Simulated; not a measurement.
The structure in question:

```yaml
crystal:
  lattice:
    - [3.33886, 0.00000, 0.00000]
    - [-1.66943, 2.89153, 0.00000]
    - [0.00000, 0.00000, 11.65458]
  atoms:
    - { symbol: Hf, position: [0.66667, 0.33333, 0.89871] }
    - { symbol: Hf, position: [0.33333, 0.66667, 0.39871] }
    - { symbol: Hf, position: [0.66667, 0.33333, 0.60129] }
    - { symbol: Hf, position: [0.33333, 0.66667, 0.10129] }
    - { symbol: S, position: [0.00000, 0.00000, 0.75000] }
    - { symbol: S, position: [0.00000, 0.00000, 0.25000] }
```

Summarise the structure in words.

Answer. Chemical formula Hf2S. The lattice is primitive hexagonal and the space group P6_3/mmc (No. 194). Content of the cell: 4 Hf, 2 S (Z = 2). About every Hf there are three Hf and three S (3.05 Å to Hf, 2.59 Å to S). Each S atom is coordinated by six Hf in a trigonal prismatic arrangement at 2.59 Å. Some metal-metal contacts may not be counted. The bonds build a three-dimensional framework.

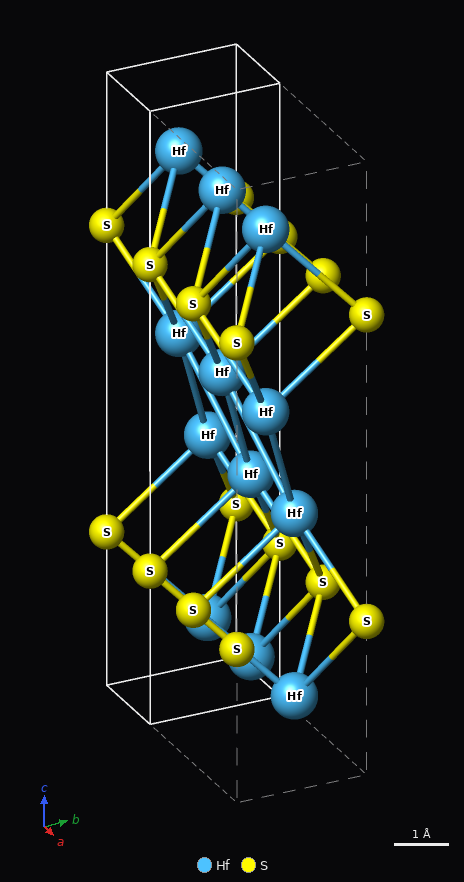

An orthographic ball-and-stick view of the structure, slightly off an axis. A block of 3×1×1 cells is shown, with one conventional unit cell in solid outline.

Source of the structure: a structure listed in the Materials Project. It was relaxed at fixed volume with DFT LDA, scalar-relativistic, plane waves, PAW.

The LDA fixed-volume relaxation behind this (6 atoms in its input) needed 55 s of wall time on 2 threads of Intel Xeon Platinum 8375C (Ice Lake), with a peak memory of 0.69 GiB. Command: `dft run input.yaml --threads 2 --pin off --max-ram 6144MiB --backend cpu --events-out ev --progress --plain --runs-dir out`. The host was shared, so the time is rough. The program was a development build.
